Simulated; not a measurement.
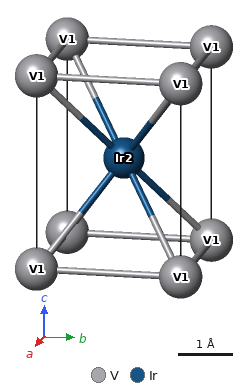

Solid VIr (a generated structure, set up in P4/mmm) (coarse preliminary run), before the relaxation. The picture is a ball-and-stick view of the cell of the calculation, seen slightly off an axis.

Case: Nb → V, Rh → Ir on all its sites, cell and atoms relaxed.

All numbers below come from an electronic-structure code, DFT PBEsol, scalar-relativistic, plane waves, PAW.

Input
```yaml
crystal:
  lattice:
    - [2.7509366722, 0.0, 0.0]
    - [0.0, 2.7509366722, 0.0]
    - [0.0, 0.0, 3.7304016679]
  atoms:
    - { symbol: V, position: [0.0, 0.0, 0.0], spin: 0.44 }
    - { symbol: Ir, position: [0.5, 0.5, 0.5] }
basis:
  ecutwfc: 420
kpoints:
  mp_grid: { grid: [8, 8, 6] }
hamiltonian:
  xc: pbesol
scf:
  occupations: { method: gaussian, width: 0.1 }
output:
  forces: true
  stress: true
  eigenvalues: true
  populations: true
magnetization:
  spin_polarized: true
relax:
  adjacent_minimum: "off"
  f_tol: 0.05
  max_steps: 60
  cell: { stress_tol: 0.5 }
```

What does the optimiser find from here?

Answer. No atom moves by more than 0.005 Å relative to the cell. Cell: a = b 2.751 → 2.716 Å (−1.3 %), c 3.730 → 3.641 Å (−2.4 %). Volume −4.8 %. Some distances before and after: V1–Ir2 2.695 → 2.646 Å, V1–V1 2.751 → 2.716 Å, Ir2–Ir2 2.751 → 2.716 Å. The space group stays P4/mmm (No. 123). The energy falls by 59.6 meV per cell of the calculation in 2 accepted moves (4 points after the start). All forces vanish by symmetry, so only the cell relaxes. The pressure goes from −13.15 to 0.19 GPa. The line search rejected the trial step at point 1 of the run. The SCF was repeated once at an unchanged geometry on a basis and grid sized afresh for the cell, which shifted the energy by 0.6 meV per cell of the calculation at most. The program noted that the starting moments weren't kept.

After the run, drawn alike:

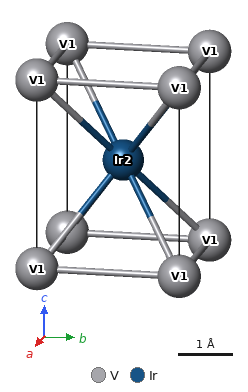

The PBEsol cell relaxation behind this (2 atoms in its input) took 38 s of wall time on one thread (processor not recorded). The program was a development build.
